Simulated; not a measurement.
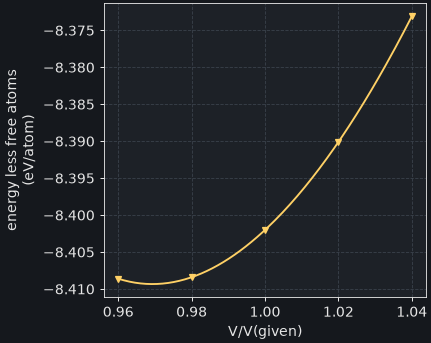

The plot gives the computed energy less free atoms against V/V(given) for V, space group Im-3m (No. 229).

Structure:
```cif
data_structure
_symmetry_space_group_name_H-M 'P 1'
_symmetry_Int_Tables_number 1
_cell_length_a 2.6206
_cell_length_b 2.6206
_cell_length_c 2.6206
_cell_angle_alpha 109.471
_cell_angle_beta 109.471
_cell_angle_gamma 109.471
_cell_volume 13.85
loop_
_atom_site_label
_atom_site_type_symbol
_atom_site_fract_x
_atom_site_fract_y
_atom_site_fract_z
_atom_site_occupancy
V1 V 0.00000 0.00000 0.00000 1
```

Method: periodic Kohn-Sham DFT of a crystal at fixed atoms, scaled to the stated factor times the given cell; pressure positive in compression, energy less spherical unpolarised free atoms. Level: PBE, collinear spin. The state reached is without moments.

| setting | value |
| --- | --- |
| method | all-electron LAPW |
| relativity | scalar |
| k mesh | 15×15×15 |
| occupations | Fermi–Dirac |
| smearing width | 0.03 eV |
| basis error target | 1 (meV/atom) |
| nucleus | Gaussian |

V(given) is 13.85 Å³/atom.

From this curve and the settings, what does the calculation give for the pressure at the same points?

The pressure falls from 1.9 GPa at V/V(given) 0.96 to −11.2 GPa at 1.04, and changes sign near 0.97.

```csv
V/V(given),pressure (GPa)
0.96,1.9
0.98,-2.0
1.00,-5.4
1.02,-8.4
1.04,-11.2
```

Cost: 5 timed runs behind this took 6.9 to 9.4 s of wall time each (median 7 s), on one thread of AMD EPYC 9R45 (Zen 5). Launch command: `dft run input.yaml --threads 1 --pin off --max-ram 3072MiB --backend cpu --events-out ev --progress --plain --runs-dir out`. The hosts were shared, and the program was a development build.
